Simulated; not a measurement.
The calculation's input:

```
crystal:
  lattice:
    - [4.989087772, 0.0, 0.0]
    - [-2.494543886, 4.3206767523, 0.0]
    - [0.0, 0.0, 2.87331344]
  atoms:
    - { symbol: Ti, position: [0.66666667, 0.33333333, 0.5] }
    - { symbol: Ti, position: [0.33333333, 0.66666667, 0.5] }
    - { symbol: Ti, position: [0.0, 0.0, 0.0] }
    - { symbol: O, position: [0.60555924, 0.60555924, 0.0] }
    - { symbol: O, position: [0.39444076, 0.0, 0.0] }
    - { symbol: O, position: [0.0, 0.39444076, 0.0] }
basis:
  ecutwfc: 500
kpoints:
  mp_grid: { grid: [12, 12, 12] }
hamiltonian:
  xc: r2scan
scf:
  occupations: { method: gaussian, width: 0.1 }
output:
  forces: true
  stress: true
  eigenvalues: true
  populations: true
  write_density: true
  write_potential: true
  elf: true
  volumetric_format: npy
```

Launched as:

```sh
dft run input.yaml --threads 1 --pin off --max-ram 2560MiB --backend cpu --events-out ev --progress --plain --runs-dir out
```

Below, planes, directions and counts refer to the conventional cell (a = 4.99 Å, b = 4.99 Å, c = 2.87 Å, α = 90.00°, β = 90.00°, γ = 120.00°).

Space group P-62m; a cell that goes back to a database of computed crystals (as listed there, or changed since), not necessarily the ambient phase; computed without spin polarisation.

The calculation used DFT r2SCAN, scalar-relativistic, plane waves, PAW.

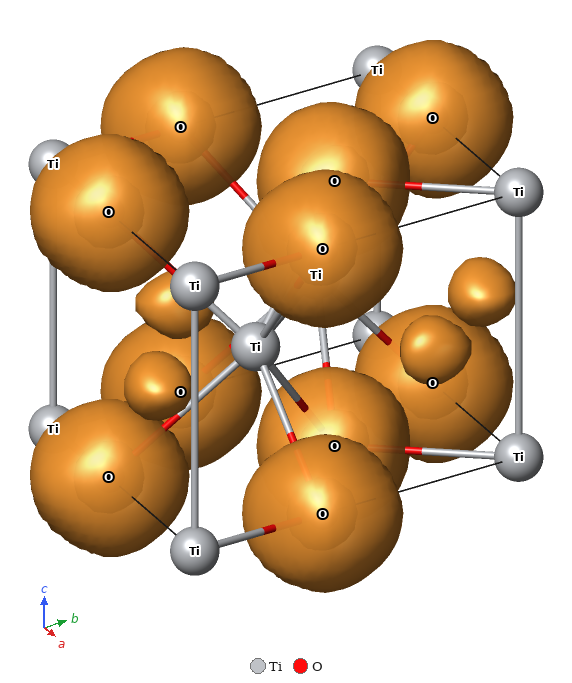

TiO. Isosurface of the electron localisation function at 0.7 (orange), seen slightly off an axis. Core shells and regions of very low density are left out. Sticks mark near contacts.

Core electrons are frozen (PAW), and the valence fields are smoothed inside the atomic spheres.

Where are the electrons localised?

The ELF exceeds this value in three regions wrapped around O (the valence shell of each) and three pockets between the atoms, centred on no nucleus (multi-centre or interstitial), counted in one cell of 6 atoms. Regions shared between cells count once. Along the contacts the grid gives the following. Ti–O (1.97 Å): the ELF peaks at about 0.85 in the valence shell of O, 0.6 Å from its nucleus, and is about 0.20 at the midpoint (no shared electron pair shows on this line). Ti–Ti (2.87 Å): the ELF is about 0.10 at the midpoint (no localised pair shows between them).

Time and hardware: a run of the r2SCAN single point behind this (6 atoms in its input) took 2.1 min on one thread of Intel Xeon at 2.5 GHz (Skylake/Cascade Lake), with a peak memory of 0.69 GiB. The host was shared with other jobs. The program was a development build.
